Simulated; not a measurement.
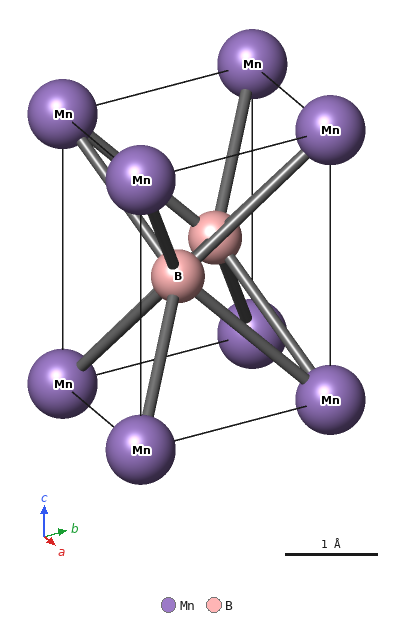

*The structure (ball-and-stick view of the cell of the calculation, seen slightly off an axis).*

# Single-point calculation of MnB2

System: MnB2 (P6/mmm, 3 atoms in the cell).
Method: DFT PBE, scalar-relativistic, plane waves, PAW, spin-polarised.

The structure derives from an entry of the Crystallography Open Database. It belongs to a series of runs on one base structure; here: as before, with the keys of group task set back to the reference's. Figures and captions count atoms from 1; the log counts them from 0 in places.

The input
```yaml
crystal:
  lattice:
    - [3.0050015855, 0.0, 0.0]
    - [-1.5025007928, 2.6024077115, 0.0]
    - [0.0, 0.0, 3.038]
  atoms:
    - { symbol: Mn, position: [0.0, 0.0, 0.0], spin: 2.07 }
    - { symbol: B, position: [0.3333333333, 0.6666666667, 0.5] }
    - { symbol: B, position: [0.6666666667, 0.3333333333, 0.5] }
basis:
  ecutwfc: 420
kpoints:
  mp_grid: { grid: [6, 6, 6] }
hamiltonian:
  xc: pbe
scf:
  occupations: { method: gaussian, width: 0.026 }
  lower_state_search: "off"
  max_iter: 71
output:
  forces: true
  stress: true
  eigenvalues: true
  populations: true
magnetization:
  spin_polarized: true
```

Launched with:
```bash
dft run input.yaml --threads 1 --pin off --max-ram 1331MiB --backend cpu --events-out ev --progress --plain --runs-dir out
```

Log
```
Engine: dft, x86_64-unknown-linux-gnu
Pseudopotentials: kind: paw
Pseudopotential: Mn, paw, valence charge 15, recommended cutoff 420 eV (normal), Mn.paw
Pseudopotential: B, paw, valence charge 3, recommended cutoff 420 eV (normal), B.paw
Functional definition: PBE
  parameter kappa = 0.804
  parameter beta = 0.06672455060314922
  exchange = pbe_x(kappa = kappa, mu = beta*pi^2/3)
  correlation = pbe_c(beta = beta)
Crystal: 3 atoms, lattice volume = 23.758 Å³
Basis set: ecut = 420 eV, 443 PW (Γ), exchange–correlation on 48×48×48 points (8 copies of the dense FFT grid, shifted against one another)
Bands: 16, of which v1, the nominal top of the filled ones, is band 11 counted from 1 (10 counted from 0)
Symmetry: 24 space group operations
Space group: P6/mmm (ITA 191), of the structure as read, at distance tolerance 2.9e-5 Å
Magnetic group: BNS 191.233 (UNI 1463), of the structure as read, at distance tolerance 2.9e-5 Å
k-points: 28 of 216
Non-local potential: Mn, projectors of the file, l = 0: 3, l = 1: 2, l = 2: 3, l = 3: 1
Non-local potential: B, projectors of the file, l = 0: 2, l = 1: 2, l = 2: 1
PAW form: soft (Blöchl's): semilocal exchange-correlation on the pseudo side does not see the compensation charge
PAW one-centre angular grid: Mn, 590 points (default); XC on 64 Gauss nodes
PAW one-centre angular grid: B, 110 points (default); XC on 64 Gauss nodes
Initial density: superposition of atomic densities (chi_scale 0.1, normalization cell)
Starting moments: Σ|m| = 2.07 μB on 1 of 3 sites
Initial wavefunctions: pseudopotential atomic-orbital guess
Functional: x = pbe(κ = 0.804, μ = 0.2195149727645171), c = pbe(β = 0.06672455060314922)
SCF iter   1: F=—  HF=-4212.262090 eV  |F-HF|=—  |Δ(HF+E_count)|=         —  Δρ=7.76e-2 (↑5.88e-2 ↓7.76e-2)  dr2=5.09e0  dr2_m=1.13e-1  M=2.211 μB ∫|m|=2.248 μB  β_m=1.00  ethr=3.10e-3  ⟨swp⟩=4.1  Hψ=3894  notcnv=0
preconditioner: auto → none  [metal: Δε(μ)=0.017 eV  Ē_g=9.737 eV  σ=0.026 eV  W_gap=0.35  n_scr=8 (ndim 8)  ℏωp=27.5 eV  f_vac=0.000  D(μ)=4.72/eV (n_scr^D=82)  sad-step TF]
SCF iter   2: F=—  HF=-4211.547391 eV  |F-HF|=—  |Δ(HF+E_count)|=   7.15e-1  Δρ=2.75e-2 (↑2.75e-2 ↓2.40e-2)  dr2=6.19e-1  dr2_m=2.25e-2  M=2.236 μB ∫|m|=2.320 μB  β_m=1.00  ethr=3.10e-3  ⟨swp⟩=3.3  Hψ=2147  notcnv=0  defer=59
SCF iter   3: F=—  HF=-4211.405347 eV  |F-HF|=—  |Δ(HF+E_count)|=   1.42e-1  Δρ=1.80e-2 (↑1.16e-2 ↓1.80e-2)  dr2=9.25e-2  dr2_m=1.61e-2  M=2.061 μB ∫|m|=2.189 μB  β_m=0.30  ethr=2.95e-3  ⟨swp⟩=2.3  Hψ=1437  notcnv=0  defer=58
SCF iter   4: F=—  HF=-4211.422647 eV  |F-HF|=—  |Δ(HF+E_count)|=   1.73e-2  Δρ=1.14e-2 (↑1.14e-2 ↓1.13e-2)  dr2=3.40e-3  dr2_m=2.61e-2  M=1.991 μB ∫|m|=2.133 μB  β_m=0.30  ethr=4.41e-4  ⟨swp⟩=2.8  Hψ=1791  notcnv=0  defer=54
SCF iter   5: F=—  HF=-4211.452179 eV  |F-HF|=—  |Δ(HF+E_count)|=   2.95e-2  Δρ=1.19e-2 (↑5.94e-3 ↓1.19e-2)  dr2=1.30e-2  dr2_m=1.66e-2  M=1.979 μB ∫|m|=2.116 μB  β_m=0.30  ethr=1.62e-5  ⟨swp⟩=2.2  Hψ=1719  notcnv=0  defer=54
SCF iter   6: F=—  HF=-4211.463892 eV  |F-HF|=—  |Δ(HF+E_count)|=   1.17e-2  Δρ=6.56e-3 (↑5.65e-3 ↓6.56e-3)  dr2=2.31e-4  dr2_m=8.08e-3  M=1.987 μB ∫|m|=2.118 μB  β_m=0.30  ethr=1.62e-5  ⟨swp⟩=2.1  Hψ=1436  notcnv=0  defer=55
SCF iter   7: F=—  HF=-4211.470623 eV  |F-HF|=—  |Δ(HF+E_count)|=   6.73e-3  Δρ=5.06e-3 (↑4.36e-3 ↓5.06e-3)  dr2=1.20e-4  dr2_m=4.80e-3  M=1.985 μB ∫|m|=2.113 μB  β_m=0.30  ethr=1.10e-6  ⟨swp⟩=2.1  Hψ=1584  notcnv=0  defer=55
SCF iter   8: F=—  HF=-4211.474333 eV  |F-HF|=—  |Δ(HF+E_count)|=   3.71e-3  Δρ=3.90e-3 (↑3.90e-3 ↓3.21e-3)  dr2=1.46e-4  dr2_m=2.75e-3  M=1.986 μB ∫|m|=2.110 μB  β_m=0.30  ethr=5.70e-7  ⟨swp⟩=2.0  Hψ=1526  notcnv=0  defer=55
Mixer restart at iter 8: flushing history
spin-set hold released at iteration 8 (site moments contracting): the magnetisation degrees of freedom join the quasi-Newton model from the next iteration; the mixer history was flushed
SCF iter   9: F=—  HF=-4211.476278 eV  |F-HF|=—  |Δ(HF+E_count)|=   1.95e-3  Δρ=3.18e-3 (↑2.60e-3 ↓3.18e-3)  dr2=8.62e-5  dr2_m=1.81e-3  M=1.982 μB ∫|m|=2.105 μB  β_m=0.65  ethr=5.70e-7  ⟨swp⟩=2.6  Hψ=1385  notcnv=0  defer=55
SCF iter  10: F=—  HF=-4211.481057 eV  |F-HF|=—  |Δ(HF+E_count)|=   4.78e-3  Δρ=4.72e-3 (↑4.72e-3 ↓3.56e-3)  dr2=1.62e-2  dr2_m=1.30e-4  M=1.988 μB ∫|m|=2.103 μB  β_m=0.19  ethr=4.11e-7  ⟨swp⟩=2.9  Hψ=1839  notcnv=0  defer=55  recentre
SCF iter  11: F=—  HF=-4211.478059 eV  |F-HF|=—  |Δ(HF+E_count)|=   3.00e-3  Δρ=1.88e-3 (↑1.68e-3 ↓1.88e-3)  dr2=7.43e-6  dr2_m=6.87e-4  M=1.979 μB ∫|m|=2.098 μB  β_m=0.57  ethr=4.11e-7  ⟨swp⟩=2.7  Hψ=1879  notcnv=0  defer=53
SCF iter  12: F=—  HF=-4211.478914 eV  |F-HF|=—  |Δ(HF+E_count)|=   8.55e-4  Δρ=4.02e-4 (↑3.14e-4 ↓4.02e-4)  dr2=3.59e-6  dr2_m=2.58e-5  M=1.966 μB ∫|m|=2.078 μB  β_m=0.79  ethr=3.54e-8  ⟨swp⟩=2.5  Hψ=1763  notcnv=0  defer=53
SCF iter  13: F=—  HF=-4211.478926 eV  |F-HF|=—  |Δ(HF+E_count)|=   1.14e-5  Δρ=3.04e-4 (↑2.18e-4 ↓3.04e-4)  dr2=2.25e-6  dr2_m=1.39e-5  M=1.960 μB ∫|m|=2.072 μB  β_m=0.89  ethr=1.71e-8  ⟨swp⟩=2.3  Hψ=1300  notcnv=0  defer=53
SCF iter  14: F=—  HF=-4211.478943 eV  |F-HF|=—  |Δ(HF+E_count)|=   1.78e-5  Δρ=1.43e-4 (↑5.06e-5 ↓1.43e-4)  dr2=1.65e-6  dr2_m=1.70e-6  M=1.946 μB ∫|m|=2.061 μB  β_m=0.94  ethr=1.07e-8  ⟨swp⟩=2.2  Hψ=1450  notcnv=0  defer=53
SCF iter  15: F=—  HF=-4211.478945 eV  |F-HF|=—  |Δ(HF+E_count)|=   1.57e-6  Δρ=5.83e-5 (↑5.83e-5 ↓5.74e-5)  dr2=4.92e-7  dr2_m=4.72e-7  M=1.942 μB ∫|m|=2.057 μB  β_m=0.91  ethr=7.85e-9  ⟨swp⟩=2.0  Hψ=1301  notcnv=0  defer=53
SCF iter  16: F=-4211.478945 eV  HF=-4211.478945 eV  |F-HF|=3.75e-9  |Δ(HF+E_count)|=   3.23e-7  Δρ=1.13e-5 (↑1.13e-5 ↓7.84e-6)  dr2=1.19e-8  dr2_m=1.06e-8  M=1.939 μB ∫|m|=2.055 μB  ethr=4.76e-10  ⟨swp⟩=6.2  Hψ=4015  notcnv=0
SCF 1 converged in 16 iterations: F = -4211.478945 eV  dr2 = 1.19e-8
  greatest PAW one-centre occupation: 1.001 electrons in one spin orbital (limit 2), on the Mn atom at site 0 (counted from 0), in its partial waves of l = 1
```

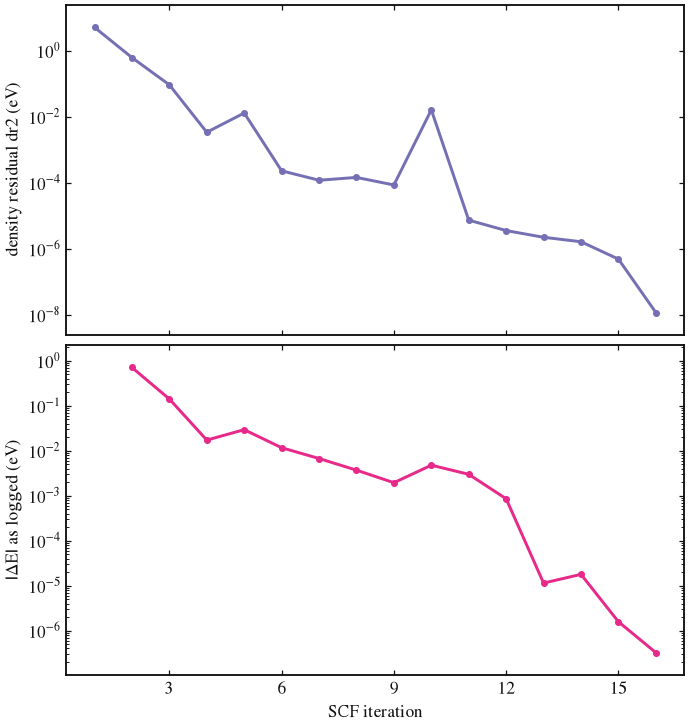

*Convergence of the self-consistent field: density residual dr2 and size of the energy change against the SCF iteration.*

The residual falls unevenly and jumps up by a factor of two or more 2 times on the way down.

```
SCF converged after 16 iterations
Magnetization: 1.9390 μB (11.4695 up, 9.5305 down)
Absolute magnetization: 2.0561 μB (∫|ρ↑−ρ↓|, with the PAW one-centre terms)
Spin contamination: 0.0372 ħ² per cell (⟨S²⟩ above its minimum at these occupations)
Per-site moments (μB) at R_I (Å): [(1.879247695006353, 0.9512014329776013), (-0.00784153328909552, 0.7156621206563833), (-0.007841533289095605, 0.7156621206563833)]
Free energy (F): -4211.478945 eV
Harris-Foulkes:  -4211.478945 eV  (|F-HF|=3.75e-9)
Internal energy: -4211.477694 eV  (E = F + TS)
E sigma→0 (E₀):  -4211.478320 eV
Entropy (-TS):   -0.001251 eV (-0.417 meV/atom)
Fermi energy:    16.063776 eV
--- Per-component energies (eV) ---
  E_band       = -178.844495
  E_kinetic    = 406.981324
  E_local      = -2016.970592  (includes V_loc(G=0)·N_el)
  E_nonlocal   = 264.065026
  E_hartree    = 848.306278
  E_xc         = -179.563489
  E_vxc        = -224.034406  (∫ρ·V_xc dr)
  E_paw        = -1458.069943  (= ΣΔE_a)
  E_vpaw       = -305.499745  (= ΣTr[D̂ρ^β])
  E_aug_tail   = -0.000015  (compensation charges beyond the density's cutoff)
  E_ewald      = -2076.226284
  E_smearing   = -0.001251  (= −TS)
  E_closure    = 0.000000  (closes the sum)
  Σ components = -4211.478945   (vs F -4211.478945, Δ=0.00e0)
--- Forces (eV/Å), atoms counted from 1 ---
  atom   1  Mn    -0.00000000     0.00000000     0.00000000
  atom   2  B     -0.00000000     0.00000000     0.00000000
  atom   3  B      0.00000000    -0.00000000     0.00000000
  max |Σ_I F_I| component: 3.70e-17 eV/Å
--- Stress (GPa, compression-positive) ---
       -8.643807       0.000000       0.000000
        0.000000      -8.643807       0.000000
        0.000000       0.000000     -13.131717
  P = ⅓ Tr σ = -10.1398 GPa (-101.398 kbar)
--- Band table (eV; the first three rows and the last of 56) ---
  k-point 0 ↑: bands = ["-64.5679", "-33.4051", "-33.2529", "-33.2529", "1.3207", "11.8760", "11.8760", "11.9026", "13.5124", "14.6974", "14.6974", "17.5007", "17.5007", "20.9149", "20.9149", "23.0103"]
  k-point 1 ↑: bands = ["-64.5668", "-33.4199", "-33.2517", "-33.2517", "1.6973", "10.6047", "12.1548", "12.1548", "13.7878", "14.2895", "14.2895", "17.0652", "17.0652", "21.7952", "21.7952", "22.8850"]
  k-point 2 ↑: bands = ["-64.5648", "-33.4495", "-33.2491", "-33.2491", "2.7015", "8.3086", "12.9199", "12.9199", "13.6458", "13.6458", "14.2528", "15.9908", "15.9908", "22.6530", "23.6326", "23.6326"]
  k-point 27 ↓: bands = ["-62.3906", "-31.4342", "-31.1491", "-31.1491", "7.1344", "7.1344", "9.3369", "11.8980", "11.8980", "17.3202", "18.2219", "18.2219", "18.5464", "18.5464", "21.0132", "27.5036"]
--- Löwdin populations: 3 sites ---
  site symbol       q [e]    m [muB]
     0     Mn     14.1242     1.9916
     1      B      3.4070    -0.0235
     2      B      3.4070    -0.0235
  spilling = 0.002939 (of n_electrons = 21.000000)
```

File populations.tsv
```
# site	symbol	l	j	q_up	q_dn
# orbitals = lowdin
# n_electrons = 21.000000
# spilling = 0.002939
0	Mn	0_3S	-	0.998063	0.998156
0	Mn	0_4S	-	0.115725	0.112126
0	Mn	1_3P	-	2.996645	2.996051
0	Mn	2_3D	-	3.947482	1.959949
1	B	0_2S	-	0.365909	0.371523
1	B	1_2P	-	1.325876	1.343738
2	B	0_2S	-	0.365909	0.371523
2	B	1_2P	-	1.325876	1.343738
```

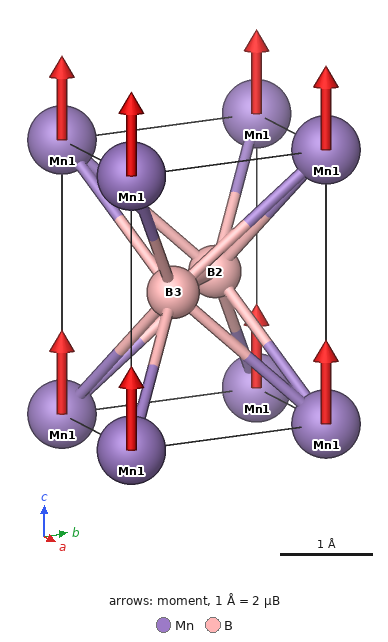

*Magnetic moments of the sites as red arrows (ball-and-stick view of the cell of the calculation, seen slightly off an axis; atoms are numbered from 1 in the order of the input); small moments hardly show. The run is collinear, so the axis drawn is arbitrary.*

Site moments: Mn1 (1.88 μB). They are counted near the atoms and needn't add up to the moment of the cell.

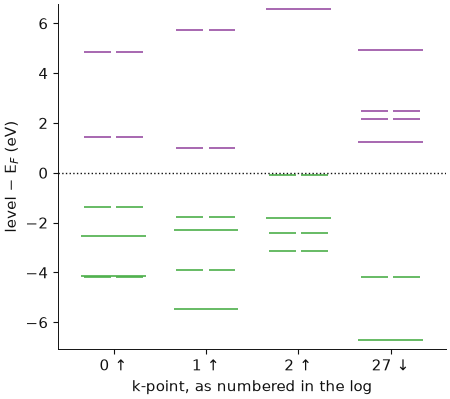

*Kohn–Sham levels near the Fermi level (dotted) at the few k-points that the log prints; levels within 0.02 eV of each other stand side by side.*

The system is metallic on the full mesh.

Summary

- outcome: converged
- space group (tolerance 0.01 Å): P6/mmm (191)
- electrons treated: 21
- free energy: −4211.4789 eV
- Fermi energy: 16.064 eV
- gap on the k-point mesh: none (metallic)
- net moment of the cell: 1.94 μB
- integrated absolute moment: 2.06 μB
- pressure: −10.14 GPa
- largest force (length of the vector): under 0.001 eV/Å
- hardware: 1 thread of an x86-64 CPU, shared host
- wall time: 6.8 s
- peak memory: 0.3 GiB

The cell is under a tension of 10.1 GPa at this level, so it is not at its equilibrium volume.
